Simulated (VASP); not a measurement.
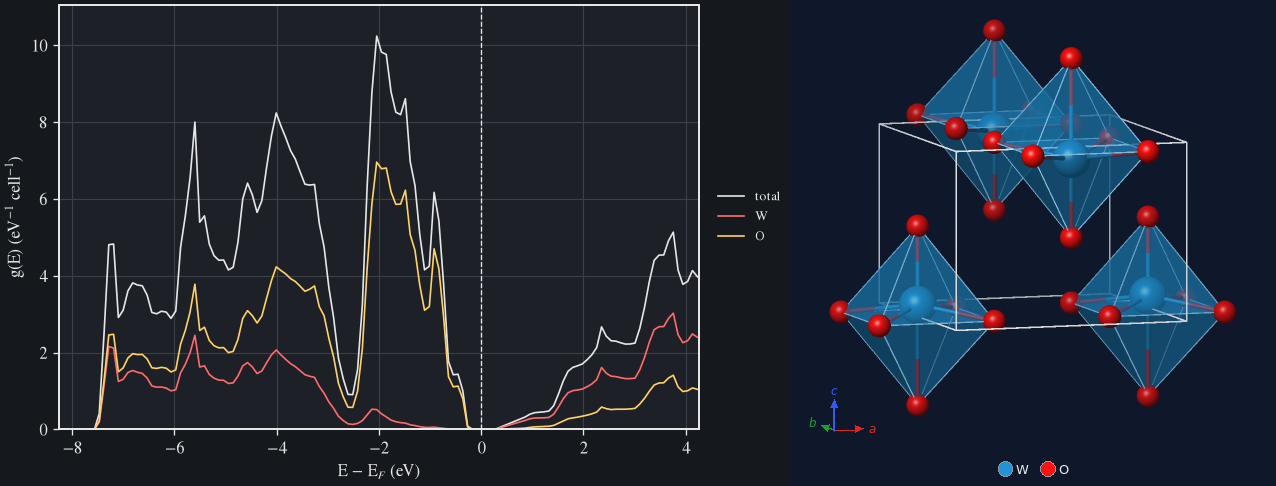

Density of states, beside the structure. Energies are counted from the Fermi level, put mid-gap where there is a gap. The partial curves are projected inside the PAW spheres; the rest of the total lies in parts that aren't drawn and between the spheres.

System: WO3, space group P4/nmm (No. 129), 8 atoms in the cell.

```xyz
8
Lattice="5.3031 0.0000 0.0000 0.0000 5.3031 0.0000 0.0000 0.0000 3.9348" Properties=species:S:1:pos:R:3 pbc="T T T"
W     0.0000    2.6515    0.2613
W     2.6515    0.0000    3.6735
O     0.0000    2.6515    1.9910
O     2.6515    0.0000    1.9438
O     1.3258    1.3258    0.0000
O     3.9773    1.3258    0.0000
O     3.9773    3.9773    0.0000
O     1.3258    3.9773    0.0000
```

Level of theory: PBEsol, VASP PAW PBE potentials, release 64 (W_sv, O), no spin polarisation, no spin-orbit coupling, 4×4×5 k mesh in the self-consistent step, 520 eV cutoff; code VASP 6.6.1.

Metal or insulator, going by the density of states?

There is a gap; over the k points computed it is 0.54 eV.

What is the character of the states on either side of the gap?

By projected weight, the top eV of the valence band is O almost alone (inside the spheres); the bottom eV of the conduction band is W (85 %) and O (15 %).

The density of states was taken on a 6×6×8 mesh with the tetrahedron method. The PAW data sets were made with another functional. The cell was measured hot, at 1200 K. Spin-orbit coupling is left out, which matters for W. LDA, GGA and most meta-GGA functionals understate gaps. The usual form of WO3 is monoclinic.

Run time: the VASP run behind this (8 atoms in its input) took 2.7 min on one MPI rank of Intel Xeon 6975P-C (Granite Rapids). Launch command: `mpirun -np 1 vasp_std > vasp.out`. The host was shared with other jobs.
